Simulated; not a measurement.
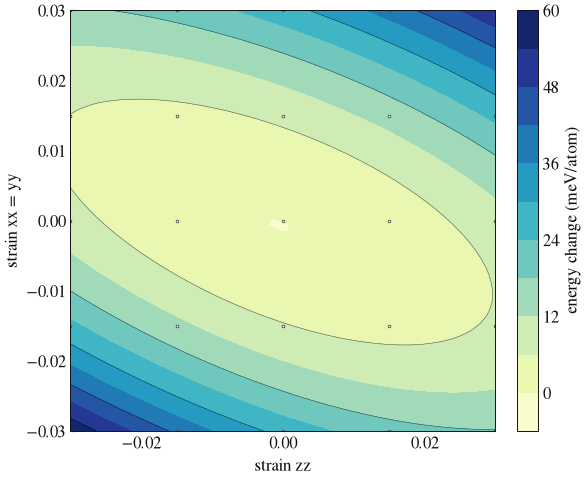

The picture above shows the map of the energy change over strain zz and strain xx = yy.

Calculation: biaxial strain in the xy plane and strain along z of a crystal, fractional coordinates fixed, by plane-wave density functional theory with PAW datasets, free energies less that of the undisturbed cell, pressure positive in compression. Level: r2SCAN, no spin polarisation.

Question: For which of these solids was it computed?
A. Mo, P6/mmm (No. 191), 16.6 Å³/atom
B. Ir, P6_3/mmc (No. 194), 14.6 Å³/atom
C. AlGaN₂, P-4m2 (No. 115), 10.9 Å³/atom

Answer: C, AlGaN₂: energy change from 0.00 meV/atom to 59.00 meV/atom. The others give: Mo, energy change from 0 meV/atom to 107 meV/atom; Ir, energy change from −7 meV/atom to 181 meV/atom.

For AlGaN₂, limits of the calculation: reference crystal is not relaxed.

For Ir, limits of the calculation: reference crystal is not relaxed.

For Mo, limits of the calculation: reference crystal is not relaxed.

Run times: 75 of the runs behind this (r2SCAN single point) needed 4.9 to 26 s of wall time each (median 16 s), on one thread of various AMD EPYC and Intel Xeon processors. The hosts were shared, and the program was a development build.
